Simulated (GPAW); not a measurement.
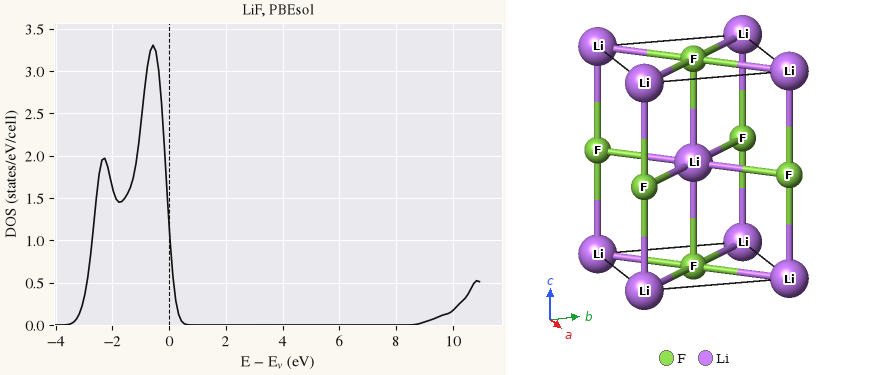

Density of states, beside the structure. Energies are counted from the top of the valence band. The DOS curve is built from the levels of the k mesh with Gaussians 0.55 eV wide, which also blur the band edges; ripples of that width can come from the mesh.

System: LiF, space group Immm (No. 71), close to Fm-3m, 2 atoms in the primitive cell.

```xyz
2
Lattice="-0.0101 2.0140 2.0140 2.0140 -0.0101 2.0140 2.0039 2.0039 0.0000" Properties=species:S:1:pos:R:3 pbc="T T T"
F     2.0039    2.0039    2.0140
Li    0.0000    0.0000    0.0000
```

Computed with GPAW: PBEsol, PAW data sets generated in the run's folder for this functional, no spin polarisation, no spin-orbit coupling, 11×11×11 k mesh, 800 eV cutoff.

Question: Is there a gap at the Fermi level, and how wide?

Answer: There is a gap; over the k points computed it is 8.85 eV (direct to within 0.02 eV).

Question: Where is the tallest peak of the filled states in the window?

Answer: Within the window shown, the tallest peak of the filled states lies 0.6 eV under the valence-band top, at about 3.3 states per eV and cell.

The cell is under a strain of −1 % (shear xy). LDA, GGA and most meta-GGA functionals understate gaps.

The PBEsol band structure behind this (2 atoms in its input) took 46 s (wall time) on one thread of Arm Neoverse V1. The host was shared with other jobs.
